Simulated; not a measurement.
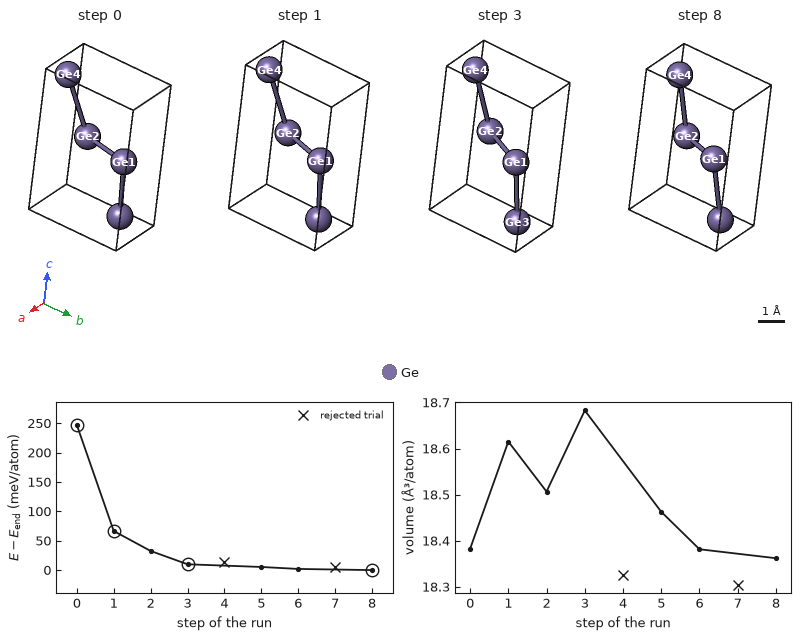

Frames of a relaxation of solid Ge (set up in P1), marked on the history of the run. The picture is a ball-and-stick view of the cell of the calculation, reduced to other axes, seen slightly off an axis. Lengths and directions refer to the drawn axes.

Case: all atoms moved at random, sigma 0.25 Å for each component; relaxed back.

All numbers below come from an electronic-structure code, DFT PBEsol, scalar-relativistic, plane waves, PAW.

The input:
```yaml
crystal:
  lattice:
    - [0.0, 2.851113337, 4.9366879309]
    - [2.6120665645, 0.0, 4.9366879309]
    - [2.6120665645, 2.851113337, 0.0]
  atoms:
    - { symbol: Ge, position: [0.7232683693, 0.8206330294, 0.1380315392] }
    - { symbol: Ge, position: [0.2617085642, 0.2026684153, 0.7373306765] }
    - { symbol: Ge, position: [0.2142847825, 0.8032153221, 0.2981293884] }
    - { symbol: Ge, position: [0.800738284, 0.1734832332, 0.826508396] }
basis:
  ecutwfc: 420
kpoints:
  mp_grid: { grid: [10, 10, 10] }
hamiltonian:
  xc: pbesol
scf:
  occupations: { method: gaussian, width: 0.15 }
output:
  forces: true
  stress: true
  eigenvalues: true
relax:
  adjacent_minimum: "off"
  f_tol: 0.01
  max_steps: 80
  cell: { stress_tol: 0.1 }
```

Launched with:
```bash
dft run input.yaml --threads 2 --pin off --max-ram 5120MiB --backend cpu --events-out ev --progress --plain --runs-dir out
```

### What happens along the run?

The run was cut off at its time limit before the relaxation converged, so the last structure is only a point on the way. After 6 accepted moves (8 points after the start) the energy has fallen by 247 meV per atom. The largest force component goes from 2.8 to 0.03 eV/Å. Pressure: 9.41 GPa at the start and 0.07 GPa at the end. The line search rejected the trial steps at points 4, 7 of the run, counted from 0. Ge4 moves most relative to the cell: 0.48 Å roughly along [−1 1 0]. The drawn cell changes as follows: a 3.867 → 3.864 Å (−0.1 %), b 3.867 → 3.866 Å (0.0 %), c 5.585 → 5.584 Å (0.0 %), α 108.4° → 108.2°, β 108.4° → 108.8°, γ 95.0° → 94.7°; the volume changes by −0.1 %. Near-neighbour distances that change, for instance: Ge3–Ge4 3.197 → 2.602 Å, Ge3–Ge4 (another image) 2.547 → 3.090 Å, Ge1–Ge4 3.562 → 3.051 Å, Ge1–Ge2 2.490 → 2.957 Å. Bond angles that change, for instance: Ge1–Ge4–Ge2 138.5° → 111.0°, Ge3–Ge1–Ge4 140.3° → 117.2°, Ge2–Ge1–Ge4 81.7° → 62.7°. Within 0.06 Å the space group is P1 at the start and C2/m at the end; at a tighter tolerance it can be lower. From step 0 to 1: Ge3 moves most (0.19 Å), volume +1.3 %, energy −181 meV per atom. From step 1 to 3: Ge atoms move most (0.22 Å), volume +0.4 %, energy −56.6 meV per atom. From step 3 to 8: Ge1 moves most (0.26 Å), volume −1.7 %, energy −9.9 meV per atom.

Run time: the PBEsol cell relaxation behind this (4 atoms in its input) was stopped at its time limit after 13 min of wall time on 2 threads of Intel Xeon Platinum 8259CL (Skylake/Cascade Lake), with a peak memory of 1.2 GiB. The host was shared, and the program was a development build.
